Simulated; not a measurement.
**What a change does: geometry relaxation on ZrO$_{2}$**

System: ZrO$_{2}$ (Pca2₁, 12 atoms in the cell).
Method of run A: DFT, PBE, plane waves, PAW, Ueff = 5 eV on Zr d, no spin polarisation.

The structure derives from a Materials Project entry. Text and figures count atoms from 1; the logs count them from 0 in places.

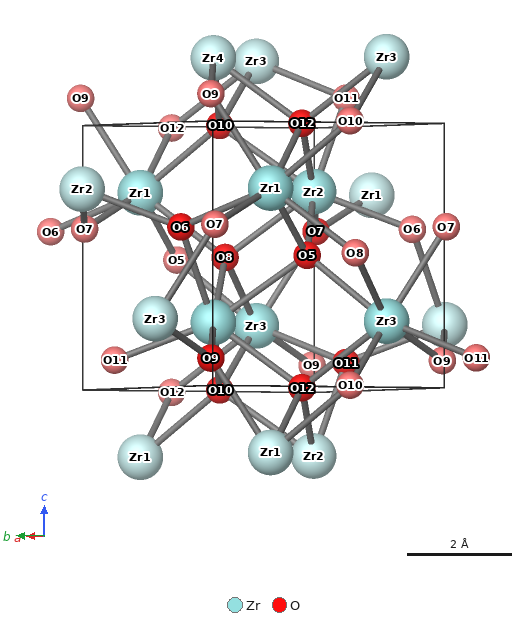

Figure 1. The input geometry (ball-and-stick view of the cell of the calculation, seen at an oblique angle; neighbours outside the cell are drawn fainter; atoms are numbered from 1 in the order of the input). An atom can appear more than once, as a periodic image.

Input file, run A:
```yaml
crystal:
  lattice:
    - [5.28340254, 0.0, 0.0]
    - [0.0, 5.07466648, 0.0]
    - [0.0, 0.0, 5.10110803]
  atoms:
    - { symbol: Zr, position: [0.03027406, 0.73353745, 0.74905537] }
    - { symbol: Zr, position: [0.53027406, 0.26646255, 0.74905537] }
    - { symbol: Zr, position: [0.96972594, 0.26646255, 0.24905537] }
    - { symbol: Zr, position: [0.46972594, 0.73353745, 0.24905537] }
    - { symbol: O, position: [0.2298769, 0.46329811, 0.50083504] }
    - { symbol: O, position: [0.36503085, 0.93263965, 0.60611058] }
    - { symbol: O, position: [0.86503085, 0.06736035, 0.60611058] }
    - { symbol: O, position: [0.7298769, 0.53670189, 0.50083504] }
    - { symbol: O, position: [0.13496915, 0.93263965, 0.10611058] }
    - { symbol: O, position: [0.7701231, 0.53670189, 0.00083504] }
    - { symbol: O, position: [0.63496915, 0.06736035, 0.10611058] }
    - { symbol: O, position: [0.2701231, 0.46329811, 0.00083504] }
  symmetry: { detect: false }
basis:
  ecutwfc: 420
  ecutrho_ratio: 9
kpoints:
  mp_grid: { grid: [4, 6, 6] }
hamiltonian:
  xc: pbe
  hubbard: { sites: [{ species: Zr, l: d, u_eff: 5.0 }], double_counting: amf }
scf:
  occupations: { method: gaussian, width: 0.02 }
output:
  forces: true
  eigenvalues: true
  stress: true
relax:
  adjacent_minimum: "off"
  f_tol: 0.005
  max_steps: 80
  cell: { stress_tol: 0.05 }
```

Launched with:
```bash
dft run input.yaml --threads 4 --pin off --max-ram 10240MiB --backend cpu --events-out ev --progress --plain --runs-dir out
```

Hardware: 4 threads of Arm Neoverse V2, 24 GiB of memory available, shared host.

Output, shortened to warnings, some set-up lines, iterations and results (run A):
```
Basis set: ecut = 420 eV, 2641 PW (Γ), exchange–correlation on 108×108×108 points (8 copies of the dense FFT grid, shifted against one another)
Symmetry: 1 space group operations
k-points: 76 of 144 (time reversal used)
Initial density: superposition of atomic densities (chi_scale 0.1, normalization cell, long waves of neutral atoms under a Hubbard term (reshape's long-wave potential 0.01 eV rms, cloud 2.41 Å wide))
[...]
SCF iter   1: F=—  HF=-21296.215388 eV  |F-HF|=—  |Δ(HF+E_count)|=         —  Δρ=5.71e-2  dr2=4.15e0  ethr=3.10e-3  ⟨swp⟩=5.1  Hψ=16759  notcnv=0  defer=2
SCF iter   2: F=—  HF=-21295.930916 eV  |F-HF|=—  |Δ(HF+E_count)|=   2.84e-1  Δρ=3.43e-2  dr2=1.08e0  ethr=3.10e-3  ⟨swp⟩=2.0  Hψ=7578  notcnv=0  defer=412
SCF iter   3: F=—  HF=-21296.038841 eV  |F-HF|=—  |Δ(HF+E_count)|=   1.08e-1  Δρ=1.52e-2  dr2=3.78e-1  ethr=1.12e-3  ⟨swp⟩=2.0  Hψ=6472  notcnv=0  defer=412
SCF iter   4: F=—  HF=-21296.028040 eV  |F-HF|=—  |Δ(HF+E_count)|=   1.08e-2  Δρ=3.47e-3  dr2=1.30e-2  ethr=3.94e-4  ⟨swp⟩=2.0  Hψ=7220  notcnv=0  defer=414
SCF iter   5: F=—  HF=-21296.038685 eV  |F-HF|=—  |Δ(HF+E_count)|=   1.06e-2  Δρ=1.52e-3  dr2=2.75e-3  ethr=1.36e-5  ⟨swp⟩=2.1  Hψ=6906  notcnv=0  defer=414
[... 53 lines ...]
SCF iter   3: F=—  HF=-21296.076026 eV  |F-HF|=—  |Δ(HF+E_count)|=   6.08e-7  Δρ=2.51e-6  dr2=6.91e-9  ethr=1.88e-11  ⟨swp⟩=2.0  Hψ=6968  notcnv=0
SCF iter   4: F=—  HF=-21296.076026 eV  |F-HF|=—  |Δ(HF+E_count)|=   5.91e-9  Δρ=6.58e-7  dr2=3.40e-10  ethr=7.20e-12  ⟨swp⟩=2.0  Hψ=6934  notcnv=0
SCF iter   5: F=-21296.076026 eV  HF=-21296.076026 eV  |F-HF|=5.09e-11  |Δ(HF+E_count)|=   6.05e-9  Δρ=1.80e-7  dr2=3.64e-11  ethr=1.00e-12  ⟨swp⟩=4.4  Hψ=14918  notcnv=0
SCF 8 converged in 5 iterations: F = -21296.076026 eV  dr2 = 3.64e-11
relax step   8: F+E_penalty+E_count = -21296.07602623 eV  Δ(F+E_penalty+E_count) = -2.877e-4 eV  max|allowed force component| = 9.345e-4 eV/Å  Δτ_max = 0.0000 Å  P = +0.005 …
basis re-selected at this cell: Δ(F+E_penalty+E_count) = -2.877e-4 eV, ΔP = +0.003 GPa vs the last step (what re-selecting the basis moved, of the pressure what is left beyond the Pulay correction that the steps carried, after the strain that the cell walked since its last selection, with what the …
WARN: the relaxation ended near the 4 symmetry operations of its rattled start. A stable structure does so, and so can a saddle point along a move or strain that wasn't checked. `relax.random_displacement` or `relax.escape_saddle: true` tries the moves, and a distorted `crystal.lattice` a strain
SCF converged after 5 iterations
Free energy (F): -21296.076026 eV
Harris-Foulkes:  -21296.076026 eV  (|F-HF|=5.09e-11)
Internal energy: -21296.076026 eV  (E = F + TS)
E sigma→0 (E₀):  -21296.076026 eV
Fermi energy:    12.854259 eV
--- Per-component energies (eV) ---
  E_band       = -337.602627
  E_kinetic    = 2744.524518
  E_local      = -4826.621035  (includes V_loc(G=0)·N_el)
  E_nonlocal   = 685.738837
  E_hartree    = 1593.742326
  E_xc         = -1245.691269
  E_vxc        = -1528.302817  (∫ρ·V_xc dr)
  E_hubbard    = -0.275799  (on-site DFT+U / exact-exchange correction)
  E_vhub       = -0.551598  (the Hubbard potential's part of the band-sum identity)
  E_paw        = -13075.396314  (= ΣΔE_a)
  E_vpaw       = -599.875759  (= ΣTr[D̂ρ^β])
  E_aug_tail   = 0.000348  (compensation charges beyond the density's cutoff)
  E_ewald      = -7172.097637
  E_smearing   = -0.000000  (= −TS)
  E_closure    = 0.000000  (closes the sum)
  Σ components = -21296.076026   (vs F -21296.076026, Δ=0.00e0)
DFT+U double counting: amf (around mean field; hamiltonian.hubbard.double_counting)
--- Forces (eV/Å), atoms counted from 1 ---
  atom   1  Zr    -0.00012618     0.00069193    -0.00032911
  atom   2  Zr     0.00009138    -0.00086186    -0.00022439
  atom   3  Zr     0.00005518    -0.00091961    -0.00000200
  atom   4  Zr    -0.00023028     0.00093452    -0.00010248
  atom   5  O      0.00002163     0.00006378     0.00036571
  atom   6  O      0.00060737     0.00054522    -0.00014029
  atom   7  O      0.00023798    -0.00050946     0.00002863
  atom   8  O     -0.00012003     0.00006236     0.00010448
  atom   9  O     -0.00037416     0.00056039     0.00001856
  atom  10  O     -0.00002066    -0.00003870     0.00026087
[...]
```

For run B the input was changed thus:
```diff
-  symmetry: { detect: false }
-  ecutrho_ratio: 9
-  hubbard: { sites: [{ species: Zr, l: d, u_eff: 5.0 }], double_counting: amf }
```

What does this change do to the results?

The total energies belong to different models, so their difference says nothing on which is more stable or more accurate. The gap on the mesh goes from 4.07 to 3.86 eV. The SCF takes 46 iterations over all geometry steps against 47. The irreducible k-points go from 76 to 48. On the same kind of shared host run B took about 0.55 times as long. The two runs start from different initial densities, which also moves the count.

Output, shortened to warnings, some set-up lines, iterations and results (run B):
```
Basis set: ecut = 420 eV, 2641 PW (Γ), exchange–correlation on 72×72×72 points (8 copies of the dense FFT grid, shifted against one another)
Symmetry: 4 space group operations
k-points: 48 of 144 (time reversal used)
Initial density: superposition of atomic densities (neutral atoms: chi_scale 0, normalization atom), corrected by the library's trained network
[...]
SCF iter   1: F=—  HF=-21295.822824 eV  |F-HF|=—  |Δ(HF+E_count)|=         —  Δρ=4.23e-3  dr2=2.05e-2  ethr=1.77e-3  ⟨swp⟩=5.3  Hψ=10719  notcnv=0
SCF iter   2: F=—  HF=-21295.819845 eV  |F-HF|=—  |Δ(HF+E_count)|=   2.98e-3  Δρ=2.22e-3  dr2=2.49e-3  ethr=2.14e-5  ⟨swp⟩=2.0  Hψ=5775  notcnv=0  defer=256
SCF iter   3: F=—  HF=-21295.820062 eV  |F-HF|=—  |Δ(HF+E_count)|=   2.17e-4  Δρ=1.06e-3  dr2=7.90e-4  ethr=2.59e-6  ⟨swp⟩=2.0  Hψ=3832  notcnv=0  defer=256
SCF iter   4: F=—  HF=-21295.820311 eV  |F-HF|=—  |Δ(HF+E_count)|=   2.49e-4  Δρ=4.75e-4  dr2=1.58e-4  ethr=8.23e-7  ⟨swp⟩=2.0  Hψ=4576  notcnv=0  defer=256
SCF iter   5: F=—  HF=-21295.820360 eV  |F-HF|=—  |Δ(HF+E_count)|=   4.90e-5  Δρ=1.01e-4  dr2=8.29e-6  ethr=1.65e-7  ⟨swp⟩=2.0  Hψ=3785  notcnv=0  defer=256
[... 54 lines ...]
SCF iter   3: F=—  HF=-21295.846832 eV  |F-HF|=—  |Δ(HF+E_count)|=   2.47e-6  Δρ=6.01e-6  dr2=6.96e-9  ethr=3.14e-11  ⟨swp⟩=2.0  Hψ=3957  notcnv=0
SCF iter   4: F=—  HF=-21295.846833 eV  |F-HF|=—  |Δ(HF+E_count)|=   4.00e-7  Δρ=8.01e-7  dr2=3.92e-10  ethr=7.25e-12  ⟨swp⟩=2.0  Hψ=4144  notcnv=0
SCF iter   5: F=-21295.846833 eV  HF=-21295.846833 eV  |F-HF|=2.66e-10  |Δ(HF+E_count)|=   3.58e-9  Δρ=2.34e-7  dr2=4.78e-11  ethr=1.00e-12  ⟨swp⟩=4.4  Hψ=9192  notcnv=0
SCF 9 converged in 5 iterations: F = -21295.846833 eV  dr2 = 4.78e-11
relax step   9: F+E_penalty+E_count = -21295.84683258 eV  Δ(F+E_penalty+E_count) = -3.779e-4 eV  max|allowed force component| = 3.257e-4 eV/Å  Δτ_max = 0.0000 Å  P = +0.006 …
basis re-selected at this cell: Δ(F+E_penalty+E_count) = -3.779e-4 eV, ΔP = +0.003 GPa vs the last step (what re-selecting the basis moved, of the pressure what is left beyond the Pulay correction that the steps carried, after the strain that the cell walked since its last selection, with what the …
SCF converged after 5 iterations
Free energy (F): -21295.846833 eV
Harris-Foulkes:  -21295.846833 eV  (|F-HF|=2.66e-10)
Internal energy: -21295.846833 eV  (E = F + TS)
E sigma→0 (E₀):  -21295.846833 eV
Fermi energy:    12.743963 eV
--- Per-component energies (eV) ---
  E_band       = -337.313391
  E_kinetic    = 2744.198771
  E_local      = -4820.909107  (includes V_loc(G=0)·N_el)
  E_nonlocal   = 685.654011
  E_hartree    = 1590.868176
  E_xc         = -1245.658051
  E_vxc        = -1528.263712  (∫ρ·V_xc dr)
  E_paw        = -13075.281261  (= ΣΔE_a)
  E_vpaw       = -599.749788  (= ΣTr[D̂ρ^β])
  E_aug_tail   = 0.019833  (compensation charges beyond the density's cutoff)
  E_ewald      = -7174.739204
  E_smearing   = -0.000000  (= −TS)
  E_closure    = 0.000000  (closes the sum)
  Σ components = -21295.846833   (vs F -21295.846833, Δ=0.00e0)
--- Forces (eV/Å), atoms counted from 1 ---
  atom   1  Zr    -0.00002489    -0.00004809     0.00032541
  atom   2  Zr    -0.00002489     0.00004809     0.00032541
  atom   3  Zr     0.00002489     0.00004809     0.00032541
  atom   4  Zr     0.00002489    -0.00004809     0.00032541
  atom   5  O     -0.00019755     0.00003472    -0.00025392
  atom   6  O      0.00008494     0.00020725    -0.00007237
  atom   7  O      0.00008494    -0.00020725    -0.00007237
  atom   8  O     -0.00019755    -0.00003472    -0.00025392
  atom   9  O     -0.00008494     0.00020725    -0.00007237
  atom  10  O      0.00019755    -0.00003472    -0.00025392
  atom  11  O     -0.00008494    -0.00020725    -0.00007237
  atom  12  O      0.00019755     0.00003472    -0.00025392
  max |Σ_I F_I| component: 3.53e-6 eV/Å
--- Stress (GPa, compression-positive) ---
        0.007290       0.000000       0.000000
        0.000000       0.007246       0.000000
        0.000000       0.000000       0.004895
  P = ⅓ Tr σ = 0.0065 GPa (0.065 kbar)
--- Relaxed structure (7 steps of the walk, 7 accepted, 2 SCFs on fresh bases) ---
[...]
```

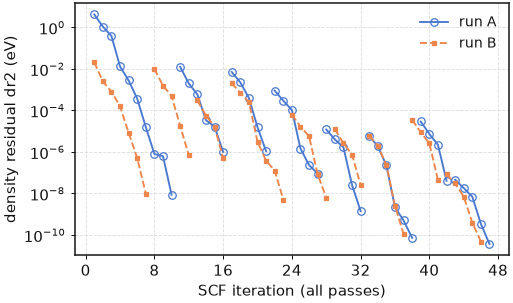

Figure 2. Convergence of the two runs: density residual dr2 against the SCF iteration. A break in a curve parts two SCF passes. Run A takes 47 iterations in all, and run B takes 46.

The two runs side by side:

| quantity | run A | run B |
| --- | --- | --- |
| outcome | converged | converged |
| free energy per atom (eV) | −1774.6730 | −1774.6539 |
| gap on the mesh (eV) | 4.07 | 3.86 |
| pressure (GPa) | 0.01 | 0.01 |
| volume per atom (Å³) | 11.60 | 11.60 |
| largest force (eV/Å) | 0.001 | 0.000 |
| SCF iterations | 47 | 46 |
| irreducible k-points | 76 | 48 |
| wall time (shared host) | 2.4 min | 78 s |
